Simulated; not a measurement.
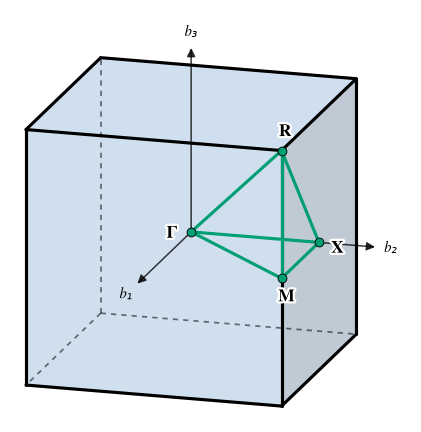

The figure shows the first Brillouin zone with its special points and a band path. Crystal: WO3, the input geometry of an electronic-structure calculation (not necessarily at equilibrium). Geometry calculated from the standardised cell; symmetry tolerance 0.002 Å.

Labels and path follow the convention of Hinuma et al. (2017), as computed by seekpath; the arrows show the directions of the reciprocal primitive vectors b₁, b₂, b₃.

### Which Bravais lattice has this zone?

A simple cubic lattice (cP; extended symbol cP2). The zone is a cube: 6 faces (6 with 4 edges), 12 edges, 8 vertices.

### Write the standard path through the labelled points.

Γ–X–M–Γ–R–X | R–M

The PBEsol single point behind this took 1.1 s of wall time on 4 threads of Intel Xeon 6975P-C (Granite Rapids). Shared host; development build.
